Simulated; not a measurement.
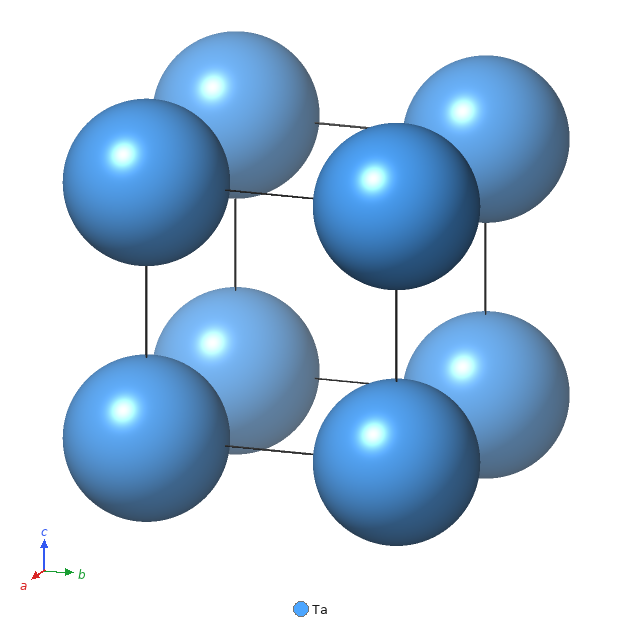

We look at a spheres-only model of the crystal slightly off an axis. The wireframe shows the conventional unit cell.

Cell parameters: a = 2.728 Å, b = 2.728 Å, c = 2.728 Å, α = 90.00°, β = 90.00°, γ = 90.00°.

Question: How many atoms are there in one cell?

Answer: 1 (tantalum), counting shared atoms by their share.

Question: State the space group and its number.

Answer: Pm-3m (No. 221), with Ta on 1a.

Question: What is the name of this structure type?

Answer: Simple cubic (α-Po type).

The model was built from a structure as deposited in the Crystallography Open Database, with elements exchanged, so it need not be a known form of the compound. This is the structure after a relaxation with the program, DFT r2SCAN, scalar-relativistic, plane waves, PAW.

Run time: the r2SCAN cell relaxation behind this took 7.5 s of wall time on one thread of AMD EPYC 9R45 (Zen 5), with a peak memory of 0.44 GiB. The host was shared with other jobs. The program was a development build.
